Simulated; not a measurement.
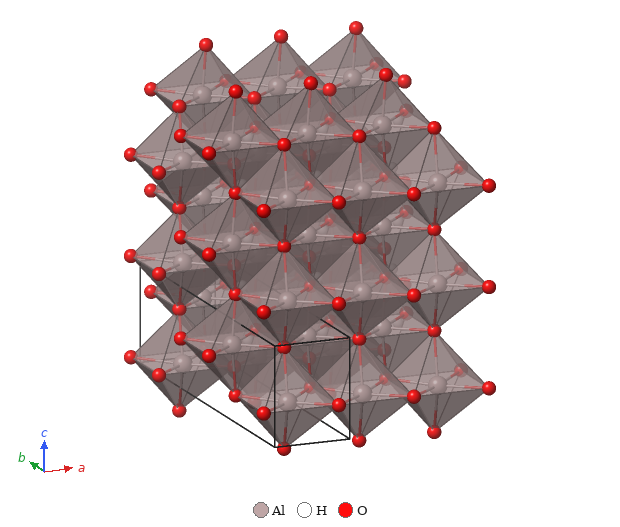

Polyhedra are drawn about Al (bonds: Al–O below 2.2 Å); other atoms are plain spheres.

The compound is AlHO₂ (space group Cmc2_1, No. 36), taken as a calculation's input that goes back to an entry of the Crystallography Open Database (an earlier step may have relaxed or displaced it).

Sharing among the drawn polyhedra:

```csv
site,polyhedron,corner-sharing neighbours,edge-sharing,face-sharing,bond (Å)
Al,AlO6 octahedron,2,6,0,1.81–1.95
```

They form layers of corner- and edge-sharing octahedra parallel to (010). Their corner atoms also have H as close neighbours (those links are not drawn).

A run of the PBE+D3(BJ) single point behind this (8 atoms in its input) needed 15 s of wall time on 2 threads (processor not recorded). The program was a development build.
